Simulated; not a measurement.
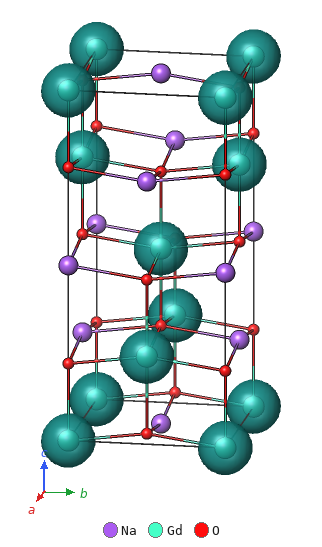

Figure 1: NaGdO₂. Isosurface of the spin density at +0.5 e/Å³ (teal), seen slightly off an axis. Sticks mark near contacts.

Space group I4₁/amd; Hubbard U of 5 eV on Gd f only; spin-polarised.

The calculation used an electronic-structure code, DFT PBE+U, scalar-relativistic, plane waves, PAW.

Core electrons are frozen (PAW), and the valence fields are smoothed inside the atomic spheres.

### Which atoms carry the moments, and with what signs?

The spin density sits on Gd: +6.9 μB (×4) in one cell of 16 atoms: parallel moments (a ferromagnetic arrangement) in this solution. The cell of the calculation (8 atoms) carries 14.0 μB of net spin moment.

Run time: the PBE+U cell relaxation behind this (8 atoms in its input) took 35 s of wall time on 8 threads of Arm Neoverse V1, with a peak memory of 0.95 GiB. The host was shared, and the program was a development build.
